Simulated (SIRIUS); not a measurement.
## A series of single points on HfRu

System: HfRu (2 atoms in the cell).
Method: Kohn-Sham DFT of a periodic cell, PBE, dojo-sr-pbe-0.4.1-standard, no spin polarisation (SIRIUS 7.10.0).

The 7 runs differ only in the geometry, by an even scaling of the cell at fixed fractional positions. The structure derives from an entry of the Crystallography Open Database.

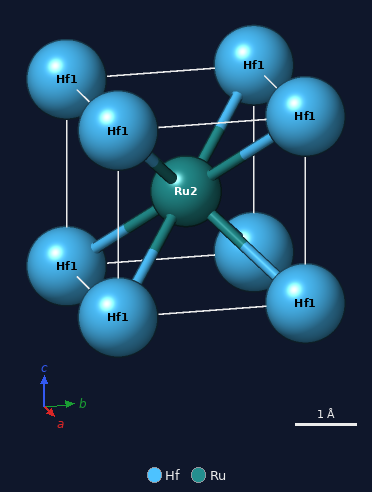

Figure 1. The structure of run 4 (ball-and-stick view of the cell of the calculation, seen slightly off an axis; atoms are numbered from 1 in the order of the input).

**Input of run 4**
```
{
  "control": {
    "processing_unit": "cpu",
    "verbosity": 2,
    "num_bands_to_print": 22,
    "print_forces": true,
    "print_stress": true
  },
  "parameters": {
    "electronic_structure_method": "pseudopotential",
    "xc_functionals": ["XC_GGA_X_PBE", "XC_GGA_C_PBE"],
    "gk_cutoff": 9.2,
    "pw_cutoff": 18.4,
    "ngridk": [8, 8, 8],
    "shiftk": [0, 0, 0],
    "smearing": "fermi_dirac",
    "smearing_width": 0.0018374661,
    "num_bands": 22,
    "num_mag_dims": 0,
    "num_dft_iter": 100,
    "energy_tol": 1e-08,
    "density_tol": 1e-06
  },
  "iterative_solver": {
    "type": "davidson",
    "min_tolerance": 1e-10
  },
  "mixer": {
    "type": "anderson",
    "beta": 0.7,
    "max_history": 8
  },
  "settings": {
    "tol_ne": 1e-10
  },
  "unit_cell": {
    "lattice_vectors": [
      [6.109484560915, 0.0, 0.0],
      [0.0, 6.109484560915, 0.0],
      [0.0, 0.0, 6.109484560915]
    ],
    "atom_coordinate_units": "lattice",
    "atom_types": ["Hf", "Ru"],
    "atom_files": {
      "Ru": "Ru.json",
      "Hf": "Hf.json"
    },
    "atoms": {
      "Hf": [
        [0.0, 0.0, 0.0]
      ],
      "Ru": [
        [0.5, 0.5, 0.5]
      ]
    }
  }
}
```

Command:
```bash
upf_to_json Ru.upf
upf_to_json Hf.upf
OMP_NUM_THREADS=1 sirius.scf --input=sirius.json --output=out.json --task=0
```

Run 5 differs from it as follows:
```diff
-      [6.109484560915, 0.0, 0.0],
-      [0.0, 6.109484560915, 0.0],
-      [0.0, 0.0, 6.109484560915]
+      [6.149945902709, 0.0, 0.0],
+      [0.0, 6.149945902709, 0.0],
+      [0.0, 0.0, 6.149945902709]
```

**Results, with one run withheld**

```csv
run,volume per atom (Å³),"free energy per atom, from the lowest run given (meV)",pressure (GPa)
1,15.882,61.98,17.42
2,16.220,30.88,12.10
3,16.558,10.54,7.22
4,16.896,0.00,2.80
5,17.234,?,?
6,17.572,4.65,−4.78
7,17.910,18.16,−8.01
```

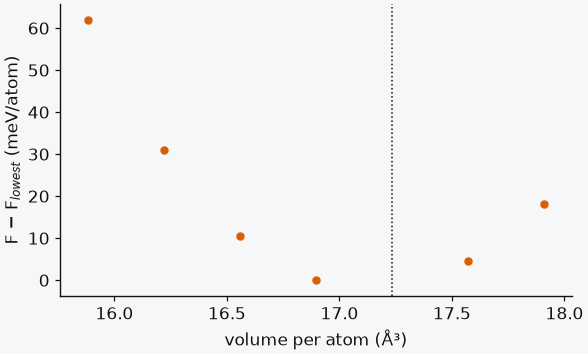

Figure 2. Free energy per atom of the runs given; the dotted line marks run 5.

Fit the runs given and predict run 5.

A cubic polynomial in V^(−2/3) (the Birch–Murnaghan form), fitted to the 6 runs given, misses them by at most 0.02 meV per atom. With x = V^(−2/3) − 0.15236 Å⁻², it reads F = 1.7045 + 3971.6 x + 1.0526e+06 x² + 2.8065e+05 x³ (meV per atom). At run 5 it gives −1.67 meV per atom, and the run itself gives −1.67. The slope of the fit gives a pressure −dF/dV of −1.16 GPa there, and the run prints −1.19 GPa. The fit has its minimum at 17.132 Å³ per atom, where V d²F/dV² gives 198 GPa: the bulk modulus at this level, since symmetry fixes the shape and the positions.

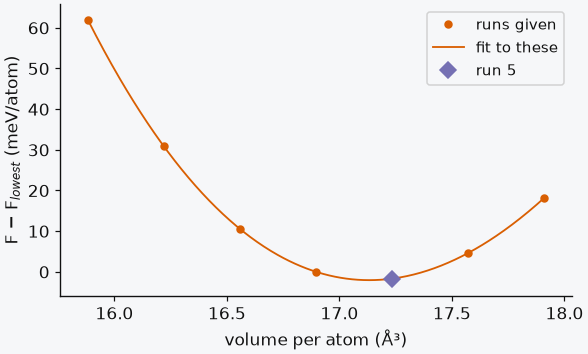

Figure 3. The fit and the withheld run.

**Some lines of the output (run 5)**
```
[...]
[find] Total energy                   :    -157.55209516 (Ha),    -315.10419033 (Ry)
[find] Free energy (E-TS)             :    -157.55230783 (Ha),    -315.10461566 (Ry)
[find] Efermi                         :       0.69705557
[find] Total energy                   :    -157.55209517 (Ha),    -315.10419034 (Ry)
[find] Efermi                         :       0.69705599
[find] Total energy                   :    -157.55209518 (Ha),    -315.10419036 (Ry)
[find] Efermi                         :       0.69705654
[find] Total energy                   :    -157.55209517 (Ha),    -315.10419035 (Ry)
[find] Efermi                         :       0.69705629
[find] Total energy                   :    -157.55209518 (Ha),    -315.10419035 (Ry)
[find] Efermi                         :       0.69705653
[find] Efermi                         :       0.69705664
[find] Efermi                         :       0.69705652
[find] Efermi                         :       0.69705663
```

Notes: Spin–orbit coupling is left out, which matters for Hf.

Timing: 7 timed runs behind this (PBE single point; inputs of 2 atoms) needed 72 to 81 s of wall time each (median 75 s), on one thread of Arm Neoverse V1. The hosts were shared with other jobs.
